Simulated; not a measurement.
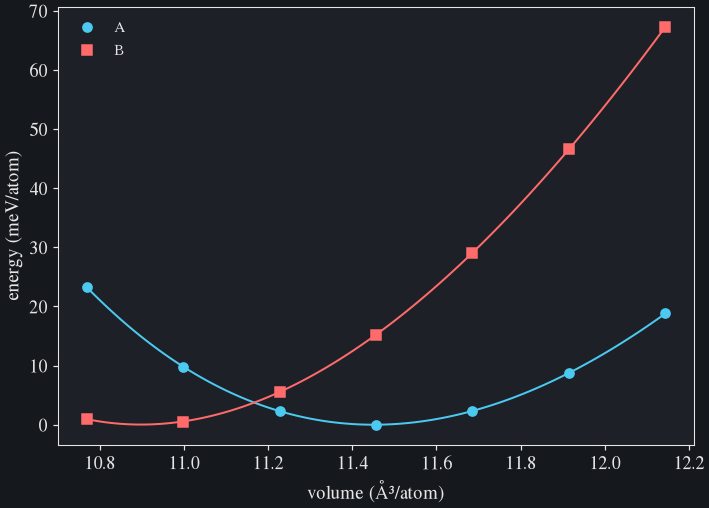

The figure compares two calculations of the energy against volume, each curve from its own zero. The first is for Cu, space group P6_3/mmc (No. 194).

The cell holds 4 atoms.

Computed with an electronic-structure code: plane-wave DFT, no spin polarisation; energies at scaled volumes of the given cell, shape and fractions fixed, counted from the fit's minimum, third-order Birch-Murnaghan fit. Level: LDA.

```json
{"setting": "k mesh", "value": "12×12×4"}
{"setting": "occupations", "value": "Fermi–Dirac"}
{"setting": "smearing width", "value": "0.05 eV"}
{"setting": "potentials", "value": "built-in PAW"}
{"setting": "wave cutoff", "value": "420 eV"}
{"setting": "density cutoff", "value": "1680 eV"}
```

In the second, the level changes from LDA to r2SCAN. The second calculation uses wave cutoff 500.0 eV.

> Which of A and B is the second calculation, and what did the change do?

A. The equilibrium volume rises from 10.90 to 11.45 Å³/atom (+5.0 %) and the bulk modulus falls from 188 to 162 GPa (−14 %).

For both, limits of the calculation: the atomic fractions, and in a volume scan the shape, are frozen while scaling, which makes layered, chain and framework solids too stiff.

V0 and the bulk modulus come from third-order Birch–Murnaghan fits.

Wall-clock times with 4 atoms in the input: LDA single point (7 runs), 3.4 to 5.2 s each; r2SCAN single point (7 runs), 7.8 to 12 s each; LDA equation of state, 28 s; r2SCAN equation of state, 66 s. They ran on 2 threads of Arm Neoverse V1. Each time covers all that its run computed. The hosts were shared, so the times are rough. The program was a development build.
